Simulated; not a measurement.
The input:

```yaml
crystal:
  lattice:
    - [3.8414080139, 0.0, 0.0]
    - [0.0, 3.86271575, 0.0]
    - [-1.8189421445, 0.0, 6.5289594201]
  atoms:
    - { symbol: Ta, position: [0.35046927, 0.0, 0.20868547] }
    - { symbol: Ta, position: [0.64953073, 0.0, 0.79131453] }
    - { symbol: O, position: [0.5, 0.0, 0.5] }
    - { symbol: O, position: [0.81023943, 0.0, 0.12937875] }
    - { symbol: O, position: [0.18976057, 0.0, 0.87062125] }
    - { symbol: O, position: [0.3378757, 0.5, 0.20167071] }
    - { symbol: O, position: [0.6621243, 0.5, 0.79832929] }
hamiltonian:
  xc: r2scan
  pseudopotentials: { kind: paw }
kpoints:
  mp_grid: { grid: [7, 7, 4] }
  band_path:
    path:
      - [[0.0, 0.0, 0.0], [0.0, 0.0, 0.5], [-0.4568498656, 0.0, 0.7163226273], [-0.5, 0.0, 0.5], [-0.5, 0.5, 0.5], [-0.5431501344, 0.5, 0.2836773727], [-0.5, 0.5, 0.0], [-0.5, 0.0, 0.0], [-0.5431501344, 0.0, 0.2836773727]]
      - [[-0.4568498656, 0.5, 0.7163226273], [0.0, 0.5, 0.5], [0.0, 0.5, 0.0]]
      - [[0.0, 0.0, 0.5], [0.0, 0.5, 0.5]]
    npoints: 10
scf:
  occupations: { method: fermi_dirac, width: 0.05 }
  n_extra_bands: 17
output:
  forces: true
  stress: true
  eigenvalues: true
  fatbands: false
```

System: Ta₂O₅, space group P2/m (No. 10), 7 atoms in the cell.

r2SCAN, built-in PAW, no spin polarisation, no spin-orbit coupling, 7×7×4 k mesh, 500 eV cutoff, Fermi-Dirac smearing of 0.05 eV.

What will the band structure and density of states look like? The path is Γ–Y–H–C–E–M1–A–X–H1|M–D–Z|Y–D.

A semiconductor. The gap along this path is 2.69 eV and indirect, from the valence-band top at E to the conduction-band bottom at Y; the smallest direct gap is 3.34 eV, at Γ. At Γ the lowest conduction band lies only 0.04 eV higher. At A the top valence band lies only 0.03 eV lower. The top valence level at E is a single band, not degenerate (spin aside). The next level lies only 0.12 eV lower. The top valence band spans 0.8 eV and the lowest conduction band 2.1 eV. The direct gaps are 3.34 eV at Γ, 3.75 eV at C and 3.71 eV at A.

Spin-orbit coupling is left out, which matters for Ta. The PAW data sets were made with another functional. LDA, GGA and most meta-GGA functionals understate gaps. The cell comes from a database of computed structures, and whether it is the stable form of this composition wasn't checked. In reduced coordinates of the cell that was run, Y is (0, 0, 0.5), H is (−0.457, 0, 0.716), C is (−0.5, 0, 0.5), E is (−0.5, 0.5, 0.5), M1 is (−0.543, 0.5, 0.284), A is (−0.5, 0.5, 0), X is (−0.5, 0, 0), H1 is (−0.543, 0, 0.284), M is (−0.457, 0.5, 0.716), D is (0, 0.5, 0.5) and Z is (0, 0.5, 0).

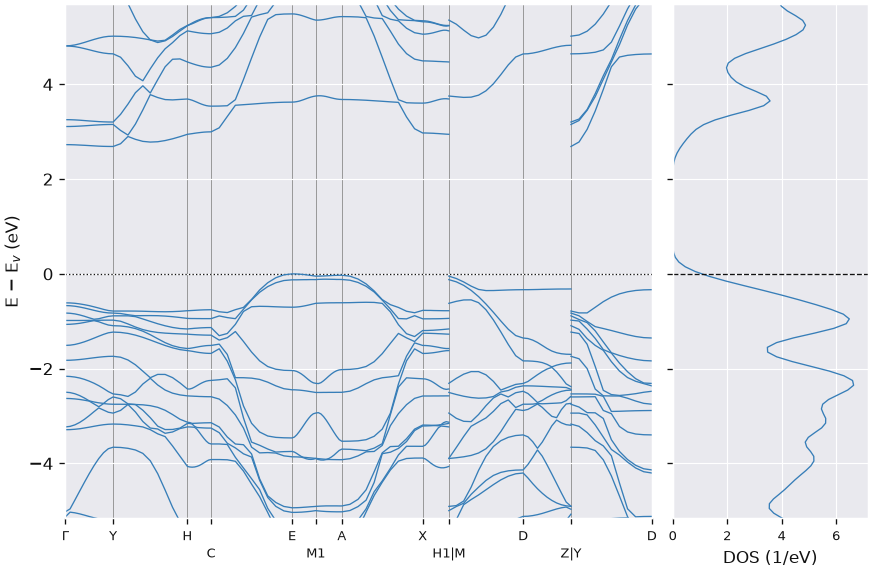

Band structure and density of states. Energies are counted from the top of the valence band. The DOS curve is built from the levels of the k mesh with Gaussians 0.55 eV wide, which also blur the band edges; ripples of that width can come from the mesh.

Time and hardware: the r2SCAN band structure behind this (7 atoms in its input) needed 6.5 s on 4 threads of Intel Xeon 6975P-C (Granite Rapids), with a peak memory of 0.78 GiB. The command was `dft run input.yaml --threads 4 --pin off --max-ram 11264MiB --backend cpu --events-out ev --progress --plain --runs-dir out`. The host was shared with other jobs. The program was a development build.
